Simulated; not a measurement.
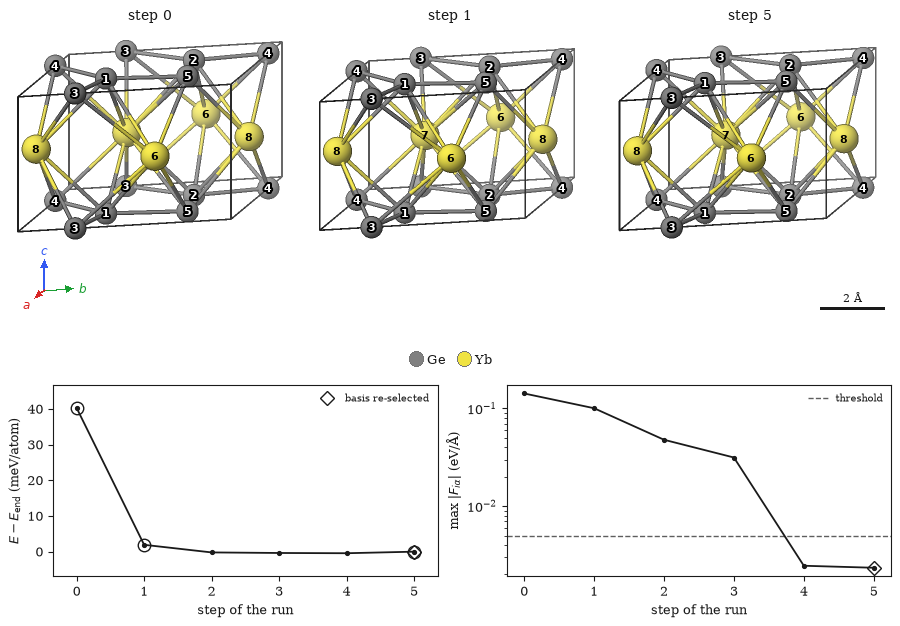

Frames of a relaxation of a crystal of Yb3Ge5 (set up in P-62m), marked on the history of the run. Style: ball-and-stick. Shown: the cell of the calculation, slightly off an axis.

All numbers below come from DFT PBEsol, scalar-relativistic, plane waves, PAW. Settings: plane-wave cutoff 420 eV; k-point mesh 6 × 6 × 8; occupations gaussian; smearing width 0.05 eV; no spin polarisation; cell and atoms relaxed; force threshold 0.005 eV/Å; at most 80 steps.

What happens along the run?

The largest moves relative to the cell, 0.11 Å, are those of Ge3, Ge4 and Ge5. Ge5 goes along [1 1 0]. By element the largest moves are Ge 0.11 Å, Yb 0.03 Å. The drawn cell changes as follows: a = b 6.974 → 6.766 Å (−3.0 %), c 4.314 → 4.144 Å (−4.0 %); the volume changes by −9.6 %. Among the contacts that change: Ge1–Yb6 3.114 → 2.997 Å, Ge3–Yb6 3.386 → 3.331 Å, Ge1–Ge3 2.581 → 2.572 Å. The space group stays P-62m (No. 189). Over 4 accepted moves (5 points after the start) the energy falls by 40.3 meV per atom. Largest force component: 0.14 eV/Å at the start, 0.0023 eV/Å at the end. Pressure: −4.79 GPa at the start and −0.01 GPa at the end. At 1 point the geometry stayed and the basis and grid were re-selected for the new cell (energy shift of 0.4 meV per atom at most each time). Cost: 37 s on 8 threads of Intel(R) Xeon(R) 6975P-C (Granite Rapids), with other jobs on the host, peak memory 1.3 GiB. Energy changes below include the shifts from bases selected anew. From step 0 to 1: Ge atoms move most (0.11 Å), volume −11.6 %, energy −38.3 meV per atom. From step 1 to 5: Yb atoms move most (0.02 Å), volume +2.2 %, energy −1.9 meV per atom.

Limits of the set-up: 4f states are treated without a Hubbard U.
